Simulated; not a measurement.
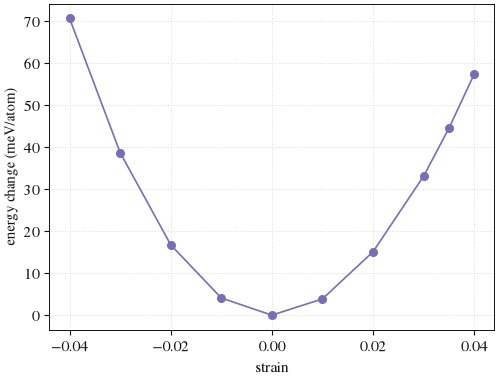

The plot gives the computed energy change against strain.

Method: homogeneous strain of a crystal along one Voigt pattern with engineering shear, fractional coordinates fixed, by plane-wave density functional theory with PAW datasets, free energies less that of the undisturbed cell, pressure positive in compression; scalar-relativistic. Level: PBEsol with D3(BJ), no spin polarisation.

> For which of these solids was it computed?
A. SnO, P4/nmm (No. 129), 16.2 Å³/atom, strain pattern [0, 0, 0, 0, 0, 1]
B. P, Pm-3m (No. 221), 13.7 Å³/atom, strain pattern [0, 0, 0, 0, 1, 0]
C. WSe₂, P6_3/mmc (No. 194), 18.7 Å³/atom, strain pattern [1, 1, 0, 0, 0, 0]

C, WSe₂: energy change from 0.00 meV/atom to 70.69 meV/atom. The others give: P, energy change from 0.00 meV/atom to 9.53 meV/atom; SnO, energy change from 0.00 meV/atom to 17.02 meV/atom.

Cost: 27 of the runs behind this (PBEsol+D3(BJ) single point) needed 4.8 to 24 s of wall time each (median 12 s), on one thread of Intel Xeon 6975P-C (Granite Rapids) or Intel Xeon Platinum 8488C (Sapphire Rapids). The hosts were shared, so the times are rough. The program was a development build.
